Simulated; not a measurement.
## From Ir to Co

System: Ir (P6₃/mmc, 4 atoms in the cell).
Method of the first run: DFT PBE, scalar-relativistic, plane waves, PAW, no spin polarisation.
System of the second run: Co (4 atoms in the cell).

On the first run: The structure was made by swapping elements on the sites of another compound; it need not be a known phase. On the second run: The structure was made by swapping elements on the sites of another compound; it need not be a known phase. It belongs to a series of runs on one base structure; here: Rh -> Co on all its sites, cell and atoms relaxed. Text and figures count atoms from 1; the logs count them from 0 in places.

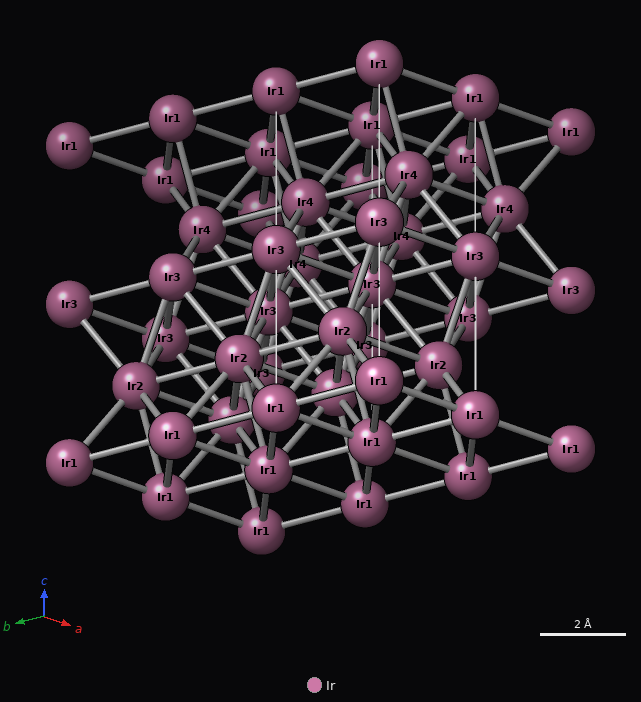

Figure 1. The input geometry (ball-and-stick view of the cell of the calculation, repeated 2 × 3 × 1, seen at an oblique angle; atoms are numbered from 1 in the order of the input). Near neighbours in the crystal (not all of them lie inside the picture): Ir has 12 Ir at 2.74 Å.

### The input, the first run
```yaml
crystal:
  lattice:
    - [2.742458533, 0.0, 0.0]
    - [-1.3712292665, 2.3750387584, 0.0]
    - [0.0, 0.0, 8.9220861389]
  atoms:
    - { symbol: Ir, position: [0.0, 0.0, 0.0] }
    - { symbol: Ir, position: [0.3333333333, 0.6666666667, 0.25] }
    - { symbol: Ir, position: [0.0, 0.0, 0.5] }
    - { symbol: Ir, position: [0.6666666667, 0.3333333333, 0.75] }
basis:
  ecutwfc: 420
kpoints:
  mp_grid: { grid: [18, 18, 6] }
hamiltonian:
  xc: pbe
scf:
  occupations: { method: gaussian, width: 0.1 }
output:
  forces: true
  stress: true
  eigenvalues: true
relax:
  adjacent_minimum: "off"
  f_tol: 0.01
  max_steps: 60
  cell: { stress_tol: 0.1 }
```

Launched with:
```bash
dft run input.yaml --threads 1 --pin off --max-ram 2560MiB --backend cpu --events-out ev --progress --plain --runs-dir out
```

Hardware: 1 thread of Arm Neoverse V1, 24 GiB of memory available, shared host.

### Output, shortened to warnings, some set-up lines, iterations and results (the first run)
```
Basis set: ecut = 420 eV, 1151 PW (Γ), exchange–correlation on 40×40×120 points (8 copies of the dense FFT grid, shifted against one another)
Symmetry: 24 space group operations
k-points: 148 of 1944
Initial density: superposition of atomic densities (neutral atoms: chi_scale 0, normalization atom), corrected by the library's trained network
[...]
SCF iter   1: F=—  HF=-47741.103409 eV  |F-HF|=—  |Δ(HF+E_count)|=         —  Δρ=7.17e-3  dr2=8.42e-3  ethr=1.77e-3  ⟨swp⟩=5.6  Hψ=19997  notcnv=0  defer=10
SCF iter   2: F=—  HF=-47741.109461 eV  |F-HF|=—  |Δ(HF+E_count)|=   6.05e-3  Δρ=4.07e-3  dr2=2.85e-3  ethr=1.24e-5  ⟨swp⟩=2.0  Hψ=9465  notcnv=0  defer=12
SCF iter   3: F=—  HF=-47741.111415 eV  |F-HF|=—  |Δ(HF+E_count)|=   1.95e-3  Δρ=3.69e-4  dr2=4.34e-5  ethr=4.18e-6  ⟨swp⟩=2.0  Hψ=8513  notcnv=0  defer=12
SCF iter   4: F=—  HF=-47741.111393 eV  |F-HF|=—  |Δ(HF+E_count)|=   2.20e-5  Δρ=8.01e-5  dr2=3.74e-6  ethr=6.38e-8  ⟨swp⟩=2.3  Hψ=9286  notcnv=0  defer=12
SCF iter   5: F=—  HF=-47741.111393 eV  |F-HF|=—  |Δ(HF+E_count)|=   2.04e-7  Δρ=2.14e-5  dr2=2.89e-7  ethr=5.49e-9  ⟨swp⟩=2.3  Hψ=8660  notcnv=0  defer=12
[... 23 lines ...]
SCF iter   5: F=-47741.111941 eV  HF=-47741.111941 eV  |F-HF|=2.18e-11  |Δ(HF+E_count)|=  2.18e-11  Δρ=1.24e-8  dr2=7.64e-14  ethr=1.00e-12  ⟨swp⟩=1.0  Hψ=6068  notcnv=0
SCF iter   6: F=-47741.111941 eV  HF=-47741.111941 eV  |F-HF|=2.18e-11  |Δ(HF+E_count)|=    0.00e0  Δρ=2.01e-9  dr2=5.65e-15  ethr=1.00e-12  ⟨swp⟩=1.0  Hψ=6068  notcnv=0
SCF iter   7: F=-47741.111941 eV  HF=-47741.111941 eV  |F-HF|=0.00e0  |Δ(HF+E_count)|=  1.46e-11  Δρ=4.10e-10  dr2=1.94e-16  ethr=1.00e-12  ⟨swp⟩=1.0  Hψ=12728  notcnv=0
SCF 4 converged in 7 iterations: F = -47741.111941 eV  dr2 = 1.94e-16
relax step   4: F+E_penalty+E_count = -47741.11194117 eV  Δ(F+E_penalty+E_count) = +3.312e-6 eV  max|allowed force component| = 7.401e-17 eV/Å  Δτ_max = 0.0000 Å  P = -0.023 …
basis re-selected at this cell: Δ(F+E_penalty+E_count) = +3.312e-6 eV, ΔP = -0.000 GPa vs the last step (what re-selecting the basis moved, of the pressure what is left beyond the Pulay correction that the steps carried, after the strain that the cell walked since its last selection, with what the …
SCF converged after 7 iterations
Free energy (F): -47741.111941 eV
Harris-Foulkes:  -47741.111941 eV  (|F-HF|=0.00e0)
Internal energy: -47741.092043 eV  (E = F + TS)
E sigma→0 (E₀):  -47741.101992 eV
Entropy (-TS):   -0.019898 eV (-4.975 meV/atom)
Fermi energy:    25.007323 eV
--- Per-component energies (eV) ---
  E_band       = -378.622471
  E_kinetic    = 2489.613839
  E_local      = -4376.395062  (includes V_loc(G=0)·N_el)
  E_nonlocal   = 290.054662
  E_hartree    = 1672.318963
  E_xc         = -1071.220083
  E_vxc        = -1199.516327  (∫ρ·V_xc dr)
  E_paw        = -36893.289080  (= ΣΔE_a)
  E_vpaw       = -927.017727  (= ΣTr[D̂ρ^β])
  E_aug_tail   = 0.000219  (compensation charges beyond the density's cutoff)
  E_ewald      = -9852.175500
  E_smearing   = -0.019898  (= −TS)
  E_closure    = 0.000000  (closes the sum)
  Σ components = -47741.111941   (vs F -47741.111941, Δ=0.00e0)
--- Forces (eV/Å), atoms counted from 1 ---
  atom   1  Ir     0.00000000     0.00000000    -0.00000000
  atom   2  Ir     0.00000000    -0.00000000    -0.00000000
  atom   3  Ir     0.00000000     0.00000000     0.00000000
  atom   4  Ir     0.00000000     0.00000000     0.00000000
  max |Σ_I F_I| component: 2.78e-17 eV/Å
--- Stress (GPa, compression-positive) ---
       -0.021296       0.000000      -0.000000
       -0.000000      -0.021296      -0.000000
       -0.000000      -0.000000      -0.025456
  P = ⅓ Tr σ = -0.0227 GPa (-0.227 kbar)
--- Relaxed structure (3 steps of the walk, 2 accepted, 1 SCFs on fresh bases) ---
  F+E_penalty+E_count = -47741.11194117 eV   max|allowed force component| = 7.401e-17 eV/Å   (the final SCF, on the basis selected at the relaxed cell)
  cell:  # Å, volume = 58.1026 Å³
    - [2.739335889342782, 0.0, 0.0]
    - [-1.369667944671391, 2.372334469669288, 0.0]
    - [0.0, 0.0, 8.940753096573374]
  atoms:
    - { symbol: Ir, position: [9.88266068874214e-35, 1.0558654139361499e-36, 1.6864136320006809e-37] }
    - { symbol: Ir, position: [0.33333333333333326, 0.6666666666666666, 0.25] }
[...]
```

The input of the second run differs as follows (lines with − go, lines with + come):
```diff
-    - [2.742458533, 0.0, 0.0]
-    - [-1.3712292665, 2.3750387584, 0.0]
-    - [0.0, 0.0, 8.9220861389]
+    - [2.5010574178, 0.0, 0.0]
+    - [-1.2505287089, 2.1659792601, 0.0]
+    - [0.0, 0.0, 8.1581438664]
-    - { symbol: Ir, position: [0.0, 0.0, 0.0] }
-    - { symbol: Ir, position: [0.3333333333, 0.6666666667, 0.25] }
-    - { symbol: Ir, position: [0.0, 0.0, 0.5] }
-    - { symbol: Ir, position: [0.6666666667, 0.3333333333, 0.75] }
+    - { symbol: Co, position: [0.0, 0.0, 0.0], spin: 1.95 }
+    - { symbol: Co, position: [0.3333333333, 0.6666666667, 0.25], spin: 1.97 }
+    - { symbol: Co, position: [0.0, 0.0, 0.5], spin: 1.95 }
+    - { symbol: Co, position: [0.6666666667, 0.3333333333, 0.75], spin: 1.97 }
+  populations: true
+magnetization:
+  spin_polarized: true
```

What does this change do to the results?

The total energies belong to different systems, so their difference says nothing on which is more stable or more accurate. The volume per atom goes from 14.53 to 10.88 Å³. With spin allowed, the absolute moment of the cell comes to 7.15 μB. The SCF takes 41 iterations over all geometry steps against 25. On the same kind of shared host the second run took about 3.1 times as long. The two runs start from different initial densities, which also moves the count.

### Output, shortened to warnings, some set-up lines, iterations and results (the second run)
```
Basis set: ecut = 420 eV, 861 PW (Γ), exchange–correlation on 36×36×120 points (8 copies of the dense FFT grid, shifted against one another)
Symmetry: 24 space group operations
k-points: 148 of 1944
Initial density: superposition of atomic densities (chi_scale 0.1, normalization cell)
[...]
SCF iter   1: F=—  HF=-20503.371975 eV  |F-HF|=—  |Δ(HF+E_count)|=         —  Δρ=9.17e-2 (↑4.01e-2 ↓9.17e-2)  dr2=4.38e0  dr2_m=3.06e-1  M=7.209 μB ∫|m|=7.513 μB  β_m=0.30  …
SCF iter   2: F=—  HF=-20502.042441 eV  |F-HF|=—  |Δ(HF+E_count)|=    1.33e0  Δρ=3.66e-2 (↑1.38e-2 ↓3.66e-2)  dr2=2.96e-1  dr2_m=2.21e-1  M=7.185 μB ∫|m|=7.567 μB  β_m=0.36  …
SCF iter   3: F=—  HF=-20503.168732 eV  |F-HF|=—  |Δ(HF+E_count)|=         —  Δρ=1.44e-2 (↑1.44e-2 ↓8.58e-3)  dr2=2.87e-2  dr2_m=3.48e-2  M=6.935 μB ∫|m|=7.414 μB  β_m=0.36  …
SCF iter   4: F=—  HF=-20503.820933 eV  |F-HF|=—  |Δ(HF+E_count)|=   6.52e-1  Δρ=9.90e-3 (↑9.90e-3 ↓8.15e-3)  dr2=3.90e-2  dr2_m=1.24e-2  M=6.818 μB ∫|m|=7.348 μB  β_m=0.65  …
SCF iter   5: F=—  HF=-20504.441192 eV  |F-HF|=—  |Δ(HF+E_count)|=   6.20e-1  Δρ=9.94e-3 (↑4.66e-3 ↓9.94e-3)  dr2=4.91e-2  dr2_m=8.43e-3  M=6.660 μB ∫|m|=7.259 μB  β_m=0.78  …
[... 39 lines ...]
SCF iter   7: F=—  HF=-20504.598779 eV  |F-HF|=—  |Δ(HF+E_count)|=   1.00e-9  Δρ=9.05e-7 (↑9.05e-7 ↓2.34e-7)  dr2=2.87e-10  dr2_m=6.43e-11  M=6.518 μB ∫|m|=7.152 μB  β_m=0.68 …
SCF iter   8: F=—  HF=-20504.598779 eV  |F-HF|=—  |Δ(HF+E_count)|=  1.02e-10  Δρ=3.41e-7 (↑3.41e-7 ↓1.44e-7)  dr2=4.72e-11  dr2_m=5.25e-12  M=6.518 μB ∫|m|=7.152 μB  β_m=0.65 …
SCF iter   9: F=-20504.598779 eV  HF=-20504.598779 eV  |F-HF|=1.09e-10  |Δ(HF+E_count)|=  3.27e-11  Δρ=4.71e-7 (↑1.23e-7 ↓4.71e-7)  dr2=1.30e-10  dr2_m=1.49e-11  M=6.518 μB …
SCF 4 converged in 9 iterations: F = -20504.598779 eV  dr2 = 1.30e-10
relax step   4: F+E_penalty+E_count = -20504.59877870 eV  Δ(F+E_penalty+E_count) = +7.093e-4 eV  max|allowed force component| = 2.776e-17 eV/Å  Δτ_max = 0.0000 Å  P = +0.035 …
basis re-selected at this cell: Δ(F+E_penalty+E_count) = +7.093e-4 eV, ΔP = -0.020 GPa vs the last step (what re-selecting the basis moved, of the pressure what is left beyond the Pulay correction that the steps carried, after the strain that the cell walked since its last selection, with what the …
SCF converged after 9 iterations
Magnetization: 6.5183 μB (37.2591 up, 30.7409 down)
Absolute magnetization: 7.1538 μB (∫|ρ↑−ρ↓|, with the PAW one-centre terms)
Spin contamination: 0.1101 ħ² per cell (⟨S²⟩ above its minimum at these occupations)
Per-site moments (μB) at R_I (Å): [(1.6928784571954567, 1.02403108531709), (1.7115835794640797, 1.02403108531709), (1.6928784571954574, 1.0240310853170895), (1.7115835794640792, 1.0240310853170895)]
Free energy (F): -20504.598779 eV
Harris-Foulkes:  -20504.598779 eV  (|F-HF|=1.09e-10)
Internal energy: -20504.582029 eV  (E = F + TS)
E sigma→0 (E₀):  -20504.590404 eV
Entropy (-TS):   -0.016750 eV (-4.187 meV/atom)
Fermi energy:    18.713671 eV
--- Per-component energies (eV) ---
  E_band       = -979.548962
  E_kinetic    = 1814.155366
  E_local      = -11342.432453  (includes V_loc(G=0)·N_el)
  E_nonlocal   = 1816.299238
  E_hartree    = 4753.372684
  E_xc         = -635.977889
  E_vxc        = -820.684895  (∫ρ·V_xc dr)
  E_paw        = -6060.392523  (= ΣΔE_a)
  E_vpaw       = -1953.631332  (= ΣTr[D̂ρ^β])
  E_aug_tail   = 0.000341  (compensation charges beyond the density's cutoff)
  E_ewald      = -10849.606793
  E_smearing   = -0.016750  (= −TS)
  E_closure    = 0.000000  (closes the sum)
  Σ components = -20504.598779   (vs F -20504.598779, Δ=0.00e0)
--- Forces (eV/Å), atoms counted from 1 ---
  atom   1  Co    -0.00000000     0.00000000    -0.00000000
  atom   2  Co     0.00000000    -0.00000000     0.00000000
  atom   3  Co    -0.00000000     0.00000000     0.00000000
  atom   4  Co     0.00000000     0.00000000    -0.00000000
  max |Σ_I F_I| component: 4.63e-18 eV/Å
--- Stress (GPa, compression-positive) ---
        0.042067       0.000000       0.000000
        0.000000       0.042067       0.000000
        0.000000       0.000000       0.021878
  P = ⅓ Tr σ = 0.0353 GPa (0.353 kbar)
--- Relaxed structure (3 steps of the walk, 3 accepted, 1 SCFs on fresh bases) ---
[...]
```

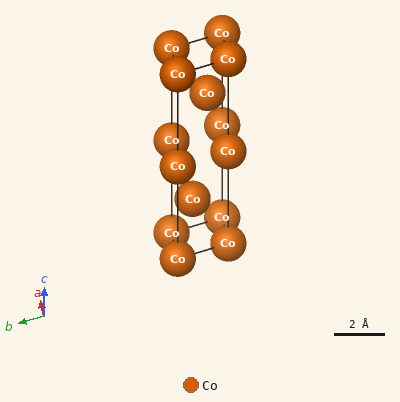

Figure 2. The input structure of the second run (spheres-only view of the cell of the calculation, seen at an oblique angle).

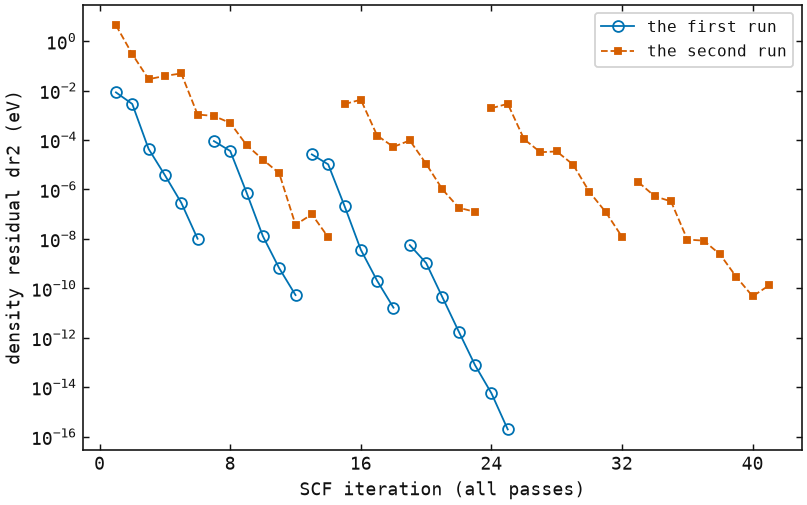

Figure 3. Convergence of the two runs: density residual dr2 against the SCF iteration. A break in a curve parts two SCF passes. The first run takes 25 iterations in all, and the second run takes 41.

### The two runs side by side

```tsv
quantity	the first run	the second run
outcome	converged	converged
free energy per atom (eV)	−11935.2780	−5126.1497
energy per atom, smearing taken to zero (eV)	−11935.2755	−5126.1476
gap on the mesh (eV)	0.00	0.00
pressure (GPa)	−0.02	0.04
volume per atom (Å³)	14.53	10.88
largest force (eV/Å)	0.000	0.000
SCF iterations	25	41
irreducible k-points	148	148
net moment of the cell (μB)	–	6.52
absolute moment of the cell (μB)	–	7.15
wall time (shared host)	63 s	3.2 min
```

For the first run: Spin–orbit coupling is left out, which matters for Ir.
